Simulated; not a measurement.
# Two runs on Nb$_{4}$N$_{3}$

System: Nb$_{4}$N$_{3}$ (I4/mmm, 7 atoms in the cell).
Method of the first run: DFT PBE, scalar-relativistic, plane waves, PAW, no spin polarisation.

The structure derives from a Materials Project entry. Text and figures count atoms from 1; the logs count them from 0 in places.

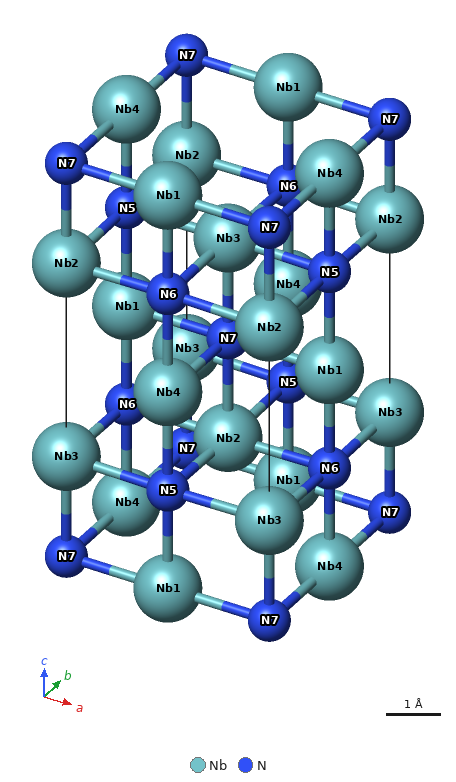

Fig. 1: The structure as given in the input (ball-and-stick view of the cell 2 times as large as that of the calculation, set on its symmetry axes, seen at an oblique angle; atoms are numbered from 1 in the order of the input). Near neighbours in the crystal (not all of them lie inside the picture): Nb has 4 N at 2.18 to 2.21 Å; Nb has 5 N at 2.21 Å; N has 6 Nb at 2.18 to 2.21 Å.

**The input, the first run**
```yaml
crystal:
  lattice:
    - [-2.214605, 2.214605, 4.355904]
    - [2.214605, -2.214605, 4.355904]
    - [2.214605, 2.214605, -4.355904]
  atoms:
    - { symbol: Nb, position: [0.0, 0.5, 0.5] }
    - { symbol: Nb, position: [0.746122, 0.746122, 0.0] }
    - { symbol: Nb, position: [0.253878, 0.253878, 0.0] }
    - { symbol: Nb, position: [0.5, 0.0, 0.5] }
    - { symbol: "N", position: [0.25, 0.75, 0.5] }
    - { symbol: "N", position: [0.75, 0.25, 0.5] }
    - { symbol: "N", position: [0.0, 0.0, 0.0] }
basis:
  ecutwfc: 420
  fft_grid_basis: typed
kpoints:
  mp_grid: { grid: [8, 8, 8] }
hamiltonian:
  xc: pbe
scf:
  occupations: { method: gaussian, width: 0.05 }
output:
  forces: true
  stress: true
  eigenvalues: true
  bader: true
  write_density: true
  volumetric_format: npy
  elf: true
```

Command:
```bash
dft run input.yaml --threads 2 --pin off --max-ram 5120MiB --backend cpu --events-out ev --progress --plain --runs-dir out
```

Hardware: 2 threads of Intel Xeon (Sapphire Rapids), 16 GiB of memory available, shared host.

**Output, shortened to warnings, some set-up lines, iterations and results (the first run)**
```
Basis set: ecut = 420 eV, 1671 PW (Γ), exchange–correlation on 72×72×72 points (8 copies of the dense FFT grid, shifted against one another)
Symmetry: 16 space group operations
k-points: 59 of 512
Initial density: superposition of atomic densities (neutral atoms: chi_scale 0, normalization atom), corrected by the library's trained network
[...]
SCF iter   1: F=—  HF=-19368.117491 eV  |F-HF|=—  |Δ(HF+E_count)|=         —  Δρ=7.86e-3  dr2=6.46e-2  ethr=1.77e-3  ⟨swp⟩=5.2  Hψ=9331  notcnv=0
SCF iter   2: F=—  HF=-19368.108484 eV  |F-HF|=—  |Δ(HF+E_count)|=   9.01e-3  Δρ=4.03e-3  dr2=1.35e-2  ethr=9.65e-5  ⟨swp⟩=1.2  Hψ=2918  notcnv=0  defer=10
SCF iter   3: F=—  HF=-19368.106512 eV  |F-HF|=—  |Δ(HF+E_count)|=   1.97e-3  Δρ=7.20e-4  dr2=3.78e-4  ethr=2.01e-5  ⟨swp⟩=2.1  Hψ=2768  notcnv=0  defer=10
SCF iter   4: F=—  HF=-19368.106472 eV  |F-HF|=—  |Δ(HF+E_count)|=   3.98e-5  Δρ=1.57e-4  dr2=1.76e-5  ethr=5.65e-7  ⟨swp⟩=2.2  Hψ=3088  notcnv=0  defer=10
SCF iter   5: F=—  HF=-19368.106416 eV  |F-HF|=—  |Δ(HF+E_count)|=   5.65e-5  Δρ=5.20e-5  dr2=2.29e-6  ethr=2.62e-8  ⟨swp⟩=2.0  Hψ=3295  notcnv=0  defer=37
SCF iter   6: F=-19368.106415 eV  HF=-19368.106415 eV  |F-HF|=3.18e-8  |Δ(HF+E_count)|=   4.15e-7  Δρ=8.42e-6  dr2=6.93e-8  ethr=1.49e-10  ⟨swp⟩=7.7  Hψ=10789  notcnv=0
SCF 1 converged in 6 iterations: F = -19368.106415 eV  dr2 = 6.93e-8
SCF converged after 6 iterations
Free energy (F): -19368.106415 eV
Harris-Foulkes:  -19368.106415 eV  (|F-HF|=3.18e-8)
Internal energy: -19368.104030 eV  (E = F + TS)
E sigma→0 (E₀):  -19368.105223 eV
Entropy (-TS):   -0.002385 eV (-0.341 meV/atom)
Fermi energy:    18.727719 eV
--- Per-component energies (eV) ---
  E_band       = -170.323536
  E_kinetic    = 1971.273014
  E_local      = -3079.405289  (includes V_loc(G=0)·N_el)
  E_nonlocal   = 609.149638
  E_hartree    = 948.289480
  E_xc         = -884.823232
  E_vxc        = -1084.527917  (∫ρ·V_xc dr)
  E_paw        = -12672.634759  (= ΣΔE_a)
  E_vpaw       = -483.389486  (= ΣTr[D̂ρ^β])
  E_aug_tail   = 0.000289  (compensation charges beyond the density's cutoff)
  E_ewald      = -6259.953171
  E_smearing   = -0.002385  (= −TS)
  E_closure    = -0.000000  (closes the sum)
  Σ components = -19368.106415   (vs F -19368.106415, Δ=0.00e0)
--- Forces (eV/Å), atoms counted from 1 ---
  atom   1  Nb     0.00000000     0.00000000     0.00000000
  atom   2  Nb     0.00000000     0.00000000     0.02909345
  atom   3  Nb     0.00000000     0.00000000    -0.02909345
  atom   4  Nb     0.00000000     0.00000000    -0.00000000
  atom   5  N      0.00000000     0.00000000     0.00000000
  atom   6  N      0.00000000    -0.00000000     0.00000000
  atom   7  N     -0.00000000     0.00000000     0.00000000
  max |Σ_I F_I| component: 1.04e-17 eV/Å
--- Stress (GPa, compression-positive) ---
       -4.920761       0.000000      -0.000000
        0.000000      -4.920761       0.000000
        0.000000       0.000000      -5.338328
  P = ⅓ Tr σ = -5.0599 GPa (-50.599 kbar)
--- Bader charges: 7 sites ---
  site symbol  charge [e]  shift [e]
     0     Nb      1.1508     0.0006
     1     Nb      1.4702     0.0009
     2     Nb      1.4702     0.0009
     3     Nb      1.1508     0.0006
     4      N     -1.7673     0.0011
     5      N     -1.7673     0.0011
     6      N     -1.7073     0.0011
  estimated error of the sums over rays = 8.4e-4 e
```

The second run used a changed input.

**The two runs side by side**

| quantity | the first run | the second run |
| --- | --- | --- |
| outcome | converged | converged |
| free energy per atom (eV) | −2766.8723 | −2700.0335 |
| gap on the mesh (eV) | 0.00 | 0.00 |
| pressure (GPa) | −5.06 | −17.77 |
| largest force (eV/Å) | 0.029 | 0.297 |
| SCF iterations | 6 | 7 |
| irreducible k-points | 59 | 59 |
| plane waves at Γ | 1671 | 1671 |
| wall time (shared host) | 20 s | 23 s |

Which change of the input explains these differences?

The change (lines with − go, lines with + come):
```diff
-  xc: pbe
+  xc: lda
-  elf: true
```

The total energies belong to different methods, so their difference says nothing on which is more stable or more accurate. The pressure goes from −5.06 to −17.77 GPa. The largest force goes from 0.029 to 0.297 eV/Å. The functional changes from PBE to LDA. Along LDA, PBEsol, PBE and RPBE the binding weakens and the preferred volume grows, so the same cell is under more pressure with the later ones. The SCF takes 7 iterations against 6.

**Output, shortened to warnings, some set-up lines, iterations and results (the second run)**
```
Basis set: ecut = 420 eV, 1671 PW (Γ)
Symmetry: 16 space group operations
k-points: 59 of 512
Initial density: superposition of atomic densities (neutral atoms: chi_scale 0, normalization atom), corrected by the library's trained network
[...]
SCF iter   1: F=—  HF=-18900.252212 eV  |F-HF|=—  |Δ(HF+E_count)|=         —  Δρ=1.07e-2  dr2=9.15e-2  ethr=1.77e-3  ⟨swp⟩=5.3  Hψ=9386  notcnv=0
SCF iter   2: F=—  HF=-18900.238129 eV  |F-HF|=—  |Δ(HF+E_count)|=   1.41e-2  Δρ=5.32e-3  dr2=1.69e-2  ethr=1.37e-4  ⟨swp⟩=1.2  Hψ=2915  notcnv=0  defer=34
SCF iter   3: F=—  HF=-18900.234826 eV  |F-HF|=—  |Δ(HF+E_count)|=   3.30e-3  Δρ=1.05e-3  dr2=7.78e-4  ethr=2.53e-5  ⟨swp⟩=2.0  Hψ=2583  notcnv=0  defer=19
SCF iter   4: F=—  HF=-18900.234644 eV  |F-HF|=—  |Δ(HF+E_count)|=   1.82e-4  Δρ=2.47e-4  dr2=5.50e-5  ethr=1.16e-6  ⟨swp⟩=2.0  Hψ=2953  notcnv=0  defer=19
SCF iter   5: F=—  HF=-18900.234633 eV  |F-HF|=—  |Δ(HF+E_count)|=   1.17e-5  Δρ=5.75e-5  dr2=3.28e-6  ethr=8.21e-8  ⟨swp⟩=2.1  Hψ=3105  notcnv=0  defer=24
SCF iter   6: F=—  HF=-18900.234632 eV  |F-HF|=—  |Δ(HF+E_count)|=   8.14e-7  Δρ=1.27e-5  dr2=1.54e-7  ethr=4.89e-9  ⟨swp⟩=2.0  Hψ=3297  notcnv=0  defer=27
SCF iter   7: F=-18900.234632 eV  HF=-18900.234632 eV  |F-HF|=6.80e-9  |Δ(HF+E_count)|=   3.07e-8  Δρ=3.36e-6  dr2=9.24e-9  ethr=1.49e-10  ⟨swp⟩=7.8  Hψ=8628  notcnv=0
SCF 1 converged in 7 iterations: F = -18900.234632 eV  dr2 = 9.24e-9
SCF converged after 7 iterations
Free energy (F): -18900.234632 eV
Harris-Foulkes:  -18900.234632 eV  (|F-HF|=6.80e-9)
Internal energy: -18900.232094 eV  (E = F + TS)
E sigma→0 (E₀):  -18900.233363 eV
Entropy (-TS):   -0.002537 eV (-0.362 meV/atom)
Fermi energy:    18.420873 eV
--- Per-component energies (eV) ---
  E_band       = -185.396319
  E_kinetic    = 1969.710768
  E_local      = -3101.337391  (includes V_loc(G=0)·N_el)
  E_nonlocal   = 631.184885
  E_hartree    = 947.596988
  E_xc         = -877.496272
  E_vxc        = -1080.374003  (∫ρ·V_xc dr)
  E_paw        = -12211.881084  (= ΣΔE_a)
  E_vpaw       = -499.774593  (= ΣTr[D̂ρ^β])
  E_aug_tail   = 0.000273  (compensation charges beyond the density's cutoff)
  E_ewald      = -6259.953171
  E_core_change = 1.942910  (= ΣΔE_core)
  E_smearing   = -0.002537  (= −TS)
  E_closure    = -0.000000  (closes the sum)
  Σ components = -18900.234632   (vs F -18900.234632, Δ=0.00e0)
--- Forces (eV/Å), atoms counted from 1 ---
  atom   1  Nb     0.00000000     0.00000000     0.00000000
  atom   2  Nb     0.00000000    -0.00000000     0.29721041
  atom   3  Nb    -0.00000000     0.00000000    -0.29721041
  atom   4  Nb     0.00000000     0.00000000    -0.00000000
  atom   5  N      0.00000000    -0.00000000     0.00000000
  atom   6  N      0.00000000    -0.00000000     0.00000000
  atom   7  N     -0.00000000     0.00000000    -0.00000000
  max |Σ_I F_I| component: 2.13e-18 eV/Å
--- Stress (GPa, compression-positive) ---
      -17.552092       0.000000       0.000000
        0.000000     -17.552092       0.000000
        0.000000      -0.000000     -18.212670
  P = ⅓ Tr σ = -17.7723 GPa (-177.723 kbar)
--- Bader charges: 7 sites ---
  site symbol  charge [e]  shift [e]
     0     Nb      1.1270     0.0007
     1     Nb      1.4402     0.0010
     2     Nb      1.4402     0.0010
     3     Nb      1.1270     0.0007
     4      N     -1.7311     0.0012
     5      N     -1.7311     0.0012
     6      N     -1.6722     0.0011
  estimated error of the sums over rays = 8.0e-4 e
```

For both runs: The cell holds an odd number of electrons but the run has no spin polarisation. For the first run: The cell is under a tension of 5.1 GPa at this level, so it is not at its volume of zero pressure. For the second run: The cell is under a tension of 17.8 GPa at this level, so it is not at its volume of zero pressure.
